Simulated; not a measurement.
Li₂PbO₃ (space group C2/c, No. 15). Coordinates: the end point of a relaxation with DFT PBE, scalar-relativistic, plane waves, PAW.

```
CELL_PARAMETERS angstrom
5.50088 0.00000 0.00000
0.00000 9.38599 0.00000
-2.00416 0.00000 5.18445
ATOMIC_POSITIONS crystal
Li 0.50000 0.24204 0.75000
Li 0.50000 0.75796 0.25000
Li 0.50000 0.91853 0.75000
Li 0.50000 0.08147 0.25000
Pb 0.50000 0.41136 0.25000
Pb 0.50000 0.58864 0.75000
O 0.25000 0.25000 0.00000
O 0.25000 0.75000 0.50000
O 0.75742 0.07949 0.98671
O 0.24258 0.07949 0.51329
O 0.24258 0.92051 0.01329
O 0.75742 0.92051 0.48671
Li 0.00000 0.74204 0.75000
Li 0.00000 0.25796 0.25000
Li 0.00000 0.41853 0.75000
Li 0.00000 0.58147 0.25000
Pb 0.00000 0.91136 0.25000
Pb 0.00000 0.08864 0.75000
O 0.75000 0.75000 0.00000
O 0.75000 0.25000 0.50000
O 0.25742 0.57949 0.98671
O 0.74258 0.57949 0.51329
O 0.74258 0.42051 0.01329
O 0.25742 0.42051 0.48671
```

Bonds are taken as Li–O below 2.7 Å and O–Pb below 2.5 Å; no other contact counts. Simplification: prune 0- and 1-connected atoms, fold 2-connected ones into links.

What net does this leave?

The result is a uninodal 6-connected, three-periodic net: Li, Pb and O are 6-connected nodes. It is the pcu net, known from NaCl, ReO3 and the B-X framework of perovskite. It is a single net, without interpenetration.

```
        node  links  point symbol  coordination sequence
Li, Pb and O      6      4^12.6^3         6 18 38 66 102
```

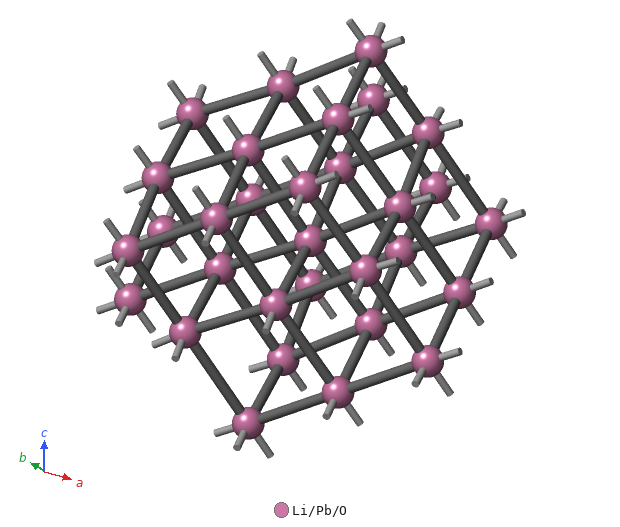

Nodes are coloured by topological kind. Short stubs are edges that leave the cut-out.

The PBE cell relaxation behind this (12 atoms in its input) took 3.2 min of wall time on one thread of Arm Neoverse V2, with a peak memory of 0.62 GiB. The command was `dft run input.yaml --threads 1 --pin off --max-ram 2560MiB --backend cpu --events-out ev --progress --plain --runs-dir out`. The host was shared with other jobs. The program was a development build.
